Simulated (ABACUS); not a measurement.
**A series of single points on ErTe**

System: ErTe (Fm-3m, 2 atoms in the cell).
Method: Kohn-Sham DFT of a periodic cell, PBE, PseudoDojo NC SR 0.4.1 PBE standard, lanthanides 3+ (f in core), spin-polarised (ABACUS 3.10.1).

The 7 runs differ only in the geometry, by an even scaling of the cell at fixed fractional positions. The structure derives from an entry of the Crystallography Open Database.

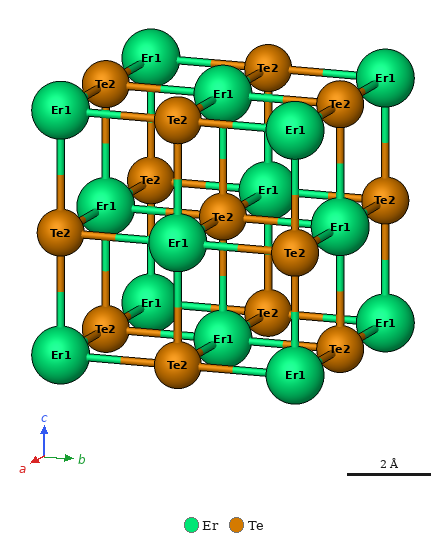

Figure 1. The structure of run 4 (ball-and-stick view of the cell 4 times as large as that of the calculation, set on its symmetry axes, seen slightly off an axis; atoms are numbered from 1 in the order of the input).

### The input of run 4
```
INPUT_PARAMETERS
suffix              ErTe
calculation         scf
basis_type          pw
pseudo_dir          ./
symmetry            1
dft_functional      pbe
ecutwfc             83
pseudo_rcut         10
nspin               2
nbands              18
ks_solver           dav
smearing_method     fd
smearing_sigma      0.00367493
scf_thr             1e-08
scf_nmax            100
mixing_type         broyden
mixing_beta         0.4
cal_force           1
cal_stress          1
kpar                4
```

### File STRU of run 4
```
ATOMIC_SPECIES
Er 167.2590 Er.upf
Te 127.6000 Te.upf

LATTICE_CONSTANT
1.8897261246

LATTICE_VECTORS
0.0000000000 3.0315000000 3.0315000000
3.0315000000 0.0000000000 3.0315000000
3.0315000000 3.0315000000 0.0000000000

ATOMIC_POSITIONS
Direct

Er
0.0
1
0.0000000000 0.0000000000 0.0000000000 1 1 1 mag 0

Te
0.0
1
0.5000000000 0.5000000000 0.5000000000 1 1 1 mag 0
```

### File KPT of run 4
```
K_POINTS
0
Gamma
8 8 8 0 0 0
```

Command:
```bash
OMP_NUM_THREADS=1 mpirun -np 4 abacus > log
```

Run 3 differs from it as follows:
```diff
-0.0000000000 3.0315000000 3.0315000000
-3.0315000000 0.0000000000 3.0315000000
-3.0315000000 3.0315000000 0.0000000000
+0.0000000000 3.0111537494 3.0111537494
+3.0111537494 0.0000000000 3.0111537494
+3.0111537494 3.0111537494 0.0000000000
```

### Results, with one run withheld

```csv
run,volume per atom (Å³),"free energy per atom, from the lowest run given (meV)",pressure (GPa)
1,26.188,39.08,6.19
2,26.745,20.76,4.34
3,27.302,?,?
4,27.859,1.79,1.18
5,28.417,0.00,−0.17
6,28.974,2.66,−1.38
7,29.531,9.33,−2.47
```

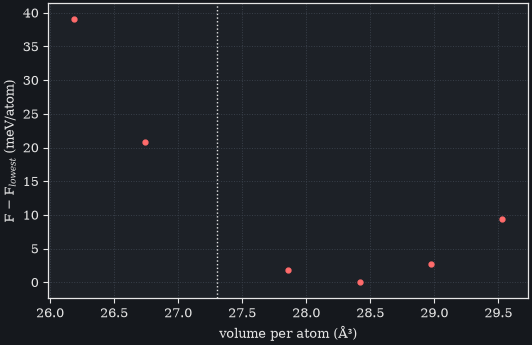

Figure 2. Free energy per atom of the runs given; the dotted line marks run 3.

Fit the runs given and predict run 3.

A cubic polynomial in V^(−2/3) (the Birch–Murnaghan form), fitted to the 6 runs given, misses them by under 0.01 meV per atom. With x = V^(−2/3) − 0.10868 Å⁻², it reads F = 1.425 + 2574.8 x + 1.1394e+06 x² + 1.6079e+06 x³ (meV per atom). At run 3 it gives 8.53 meV per atom, and the run itself gives 8.53. The slope of the fit gives a pressure −dF/dV of 2.70 GPa there, and the run prints 2.68 GPa. The fit has its minimum at 28.353 Å³ per atom, where V d²F/dV² gives 65.9 GPa: the bulk modulus at this level, since symmetry fixes the shape and the positions.

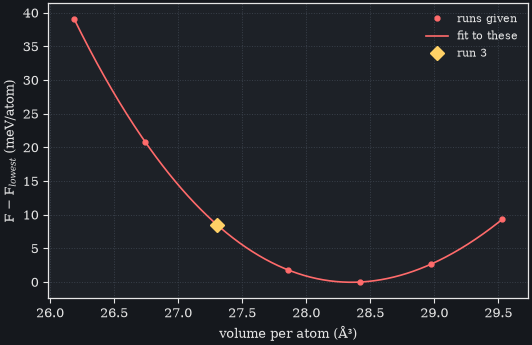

Figure 3. The fit and the withheld run.

### Some lines of the output (run 3)
```
[...]
 E_Fermi        0.9662909020         13.1470621925
 E_Fermi        0.9635018788         13.1091155858
 E_Fermi        0.9628460477         13.1001925461
 E_Fermi        0.9622068302         13.0914955450
 E_Fermi        0.9628169586         13.0997967677
 E_Fermi        0.9632358447         13.1054960051
 E_Fermi        0.9631762615         13.1046853341
 E_Fermi        0.9631962934         13.1049578821
 E_KS(sigma->0) -300.1823624100      -4084.1905678774
 E_Fermi        0.9632122969         13.1051756215
 final etot is -4084.1972027 eV
 EFERMI = 13.105175622 eV
 TOTAL-PRESSURE: 26.813751 KBAR
 !FINAL_ETOT_IS -4084.1972026887983702 eV
```

Notes: Points of doubt noted for this run: f electrons in core.

Timing: 7 timed runs behind this (PBE equation of state; inputs of 2 atoms) took 21 to 22 s of wall time each (median 22 s), on 4 MPI ranks of Intel Xeon Platinum 8488C (Sapphire Rapids). The hosts were shared with other jobs.
